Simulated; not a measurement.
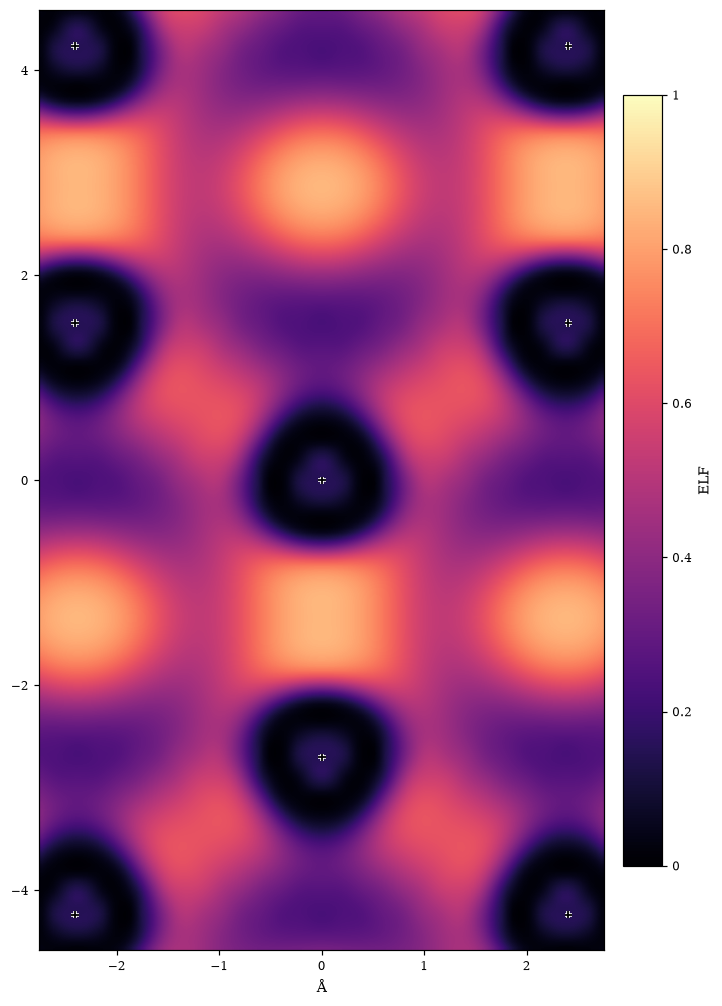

The electron localisation function on a plane through atoms (crosses mark nuclei in the plane).

Method: DFT r2SCAN, scalar-relativistic, plane waves, PAW.

Candidates:
A. CdSe, a = 4.25 Å, b = 4.25 Å, c = 6.93 Å, α = 90.00°, β = 90.00°, γ = 120.00°. Space group P6₃mc; changed on purpose from its base cell (volume × 0.94, shape and atoms relaxed); computed pressure about 4 GPa in this cell.
B. Au, a = 2.92 Å, b = 2.92 Å, c = 4.17 Å, α = 90.00°, β = 90.00°, γ = 90.00°. Space group I4/mmm; a structure from a database of computed crystals, not necessarily the ambient phase; changed on purpose from its base cell (strain along c alone, the other axes held, atoms relaxed: +1.0 %).
C. Al2Cu, a = 5.99 Å, b = 5.99 Å, c = 4.81 Å, α = 90.00°, β = 90.00°, γ = 90.00°. Space group I4/mcm; a cell that goes back to a database of computed crystals (as listed there, or changed since), not necessarily the ambient phase; computed without spin polarisation.

Which system is this?

Candidate C: Al2Cu on the (110) plane of the conventional cell, which holds Al. Al–Al (2.70 Å): the ELF peaks at about 0.85 between the atoms. Al–Al (2.85 Å): the ELF peaks at about 0.65 between the atoms.

Wall-clock times: r2SCAN fixed-volume relaxation (4 atoms), 70 s; r2SCAN single point (2 runs, 2 to 12 atoms), 77 s to 2.4 min each. They ran on one thread of Intel Xeon at 2.5 GHz (Skylake/Cascade Lake). This isn't a like-for-like benchmark. The hosts were shared, so the times are rough. The program was a development build.
